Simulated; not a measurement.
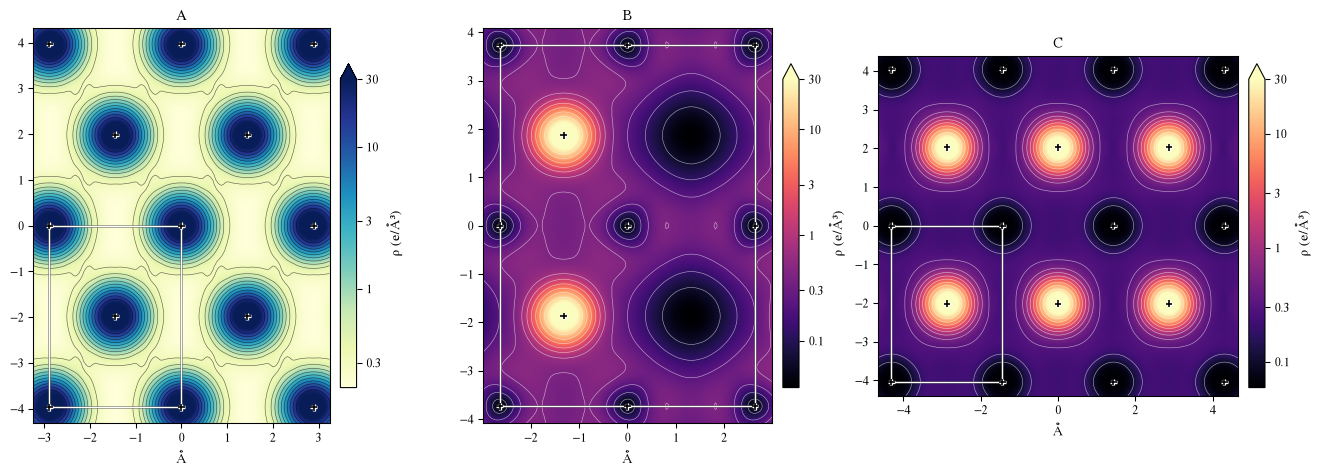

The valence pseudo-density of 3 systems, each on a plane through atoms (crosses mark nuclei in the plane).

Computed with DFT PBEsol, scalar-relativistic, plane waves, PAW.

System 1: Si2Ni, the (101) plane of the conventional cell. Space group Fm-3m; changed on purpose from its base cell (volume × 0.94); computed pressure about 11 GPa in this cell; computed without spin polarisation.

```xyz
12
Lattice="5.2813 0.0000 0.0000 0.0000 5.2813 0.0000 0.0000 0.0000 5.2813" Properties=species:S:1:pos:R:3 pbc="T T T"
Si    1.3203    1.3203    1.3203
Si    3.9610    3.9610    1.3203
Si    3.9610    1.3203    3.9610
Si    1.3203    3.9610    3.9610
Si    3.9610    1.3203    1.3203
Si    1.3203    3.9610    1.3203
Si    1.3203    1.3203    3.9610
Si    3.9610    3.9610    3.9610
Ni    0.0000    0.0000    0.0000
Ni    2.6406    2.6406    0.0000
Ni    2.6406    0.0000    2.6406
Ni    0.0000    2.6406    2.6406
```

System 2: Cu, the (101) plane of the conventional cell. Space group I4/mmm; a cell that goes back to a database of computed crystals (as listed there, or changed since), not necessarily the ambient phase; computed without spin polarisation.

```
CELL_PARAMETERS angstrom
2.89018 0.00000 0.00000
0.00000 2.89018 0.00000
0.00000 0.00000 2.72001
ATOMIC_POSITIONS crystal
Cu 0.00000 0.00000 0.00000
Cu 0.50000 0.50000 0.50000
```

System 3: AlNi, the (110) plane of the standardised cell. Space group P4/mmm; a cell that goes back to a database of computed crystals (as listed there, or changed since), not necessarily the ambient phase; computed without spin polarisation.

```cif
data_structure
_symmetry_space_group_name_H-M 'P 1'
_symmetry_Int_Tables_number 1
_cell_length_a 2.8586
_cell_length_b 2.8586
_cell_length_c 2.8694
_cell_angle_alpha 90.000
_cell_angle_beta 90.000
_cell_angle_gamma 90.001
_cell_volume 23.45
loop_
_atom_site_label
_atom_site_type_symbol
_atom_site_fract_x
_atom_site_fract_y
_atom_site_fract_z
_atom_site_occupancy
Al1 Al 0.00000 0.00000 0.00000 1
Ni1 Ni 0.50000 0.50000 0.50000 1
```

> Match each panel to its system.

Panel A is system 2, Cu: the plane holds Cu. Cu–Cu (2.45 Å): ρ at the midpoint is about 0.31 e/Å³. Panel B is system 1, Si2Ni: the plane holds Si and Ni. Si–Ni (2.29 Å): ρ is about 0.52 e/Å³ halfway. Panel C is system 3, AlNi: the plane holds Al and Ni. Al–Ni (2.48 Å): ρ is about 0.31 e/Å³ halfway.

Wall-clock times: PBEsol single point (2 runs), 5.6 to 26 s each; PBEsol cell relaxation (2 atoms), 1.9 min. They ran on one thread of various Arm Neoverse and Intel Xeon processors. Launch command: `dft run input.yaml --threads 1 --pin off --max-ram 2560MiB --backend cpu --events-out ev --progress --plain --runs-dir out`. Each time covers all that its run computed. The hosts were shared, so the times are rough. The program was a development build.
